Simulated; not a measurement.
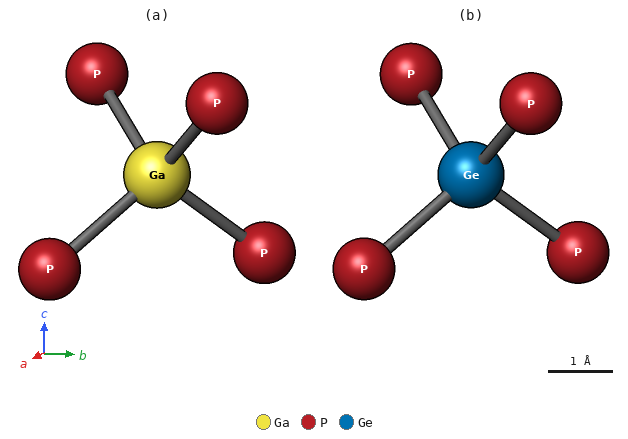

Left: perfect GaP. Right: the same region with one point defect, after relaxing the atoms in a supercell of 32 sites. A ball-and-stick model of the atoms within 3.8 Å of one point, seen slightly off an axis.

Level of theory: DFT PBE, scalar-relativistic, plane waves, PAW. Set-up: plane-wave cutoff 420 eV; k-point mesh 2 × 2 × 2; occupations gaussian; smearing width 0.01 eV; mesh shifted by (0.5, 0.5, 0.5); no spin polarisation. The cell is small and the k-mesh coarse, so the numbers are rough. A uniform background neutralises the charged cell. The axes drawn are those of the host's conventional cell.

### Which defect is it?

A gallium atom is replaced by germanium.

The charge state of the cell is +1.

### What does the relaxation do around it?

In the host the Ga atom has 4 P at 2.38 Å; the Ge atom ends with 4 P at 2.38 Å. Of the host's atoms, a gallium atom moves furthest from its site, by 0.03 Å.

Wall time of the runs with 32 atoms in the input, where recorded: PBE single point, 14 s; PBE relaxation, 43 s. They ran on 4 threads of Arm Neoverse V1. This isn't a like-for-like benchmark. The machines were shared with other jobs. The program was a development build.
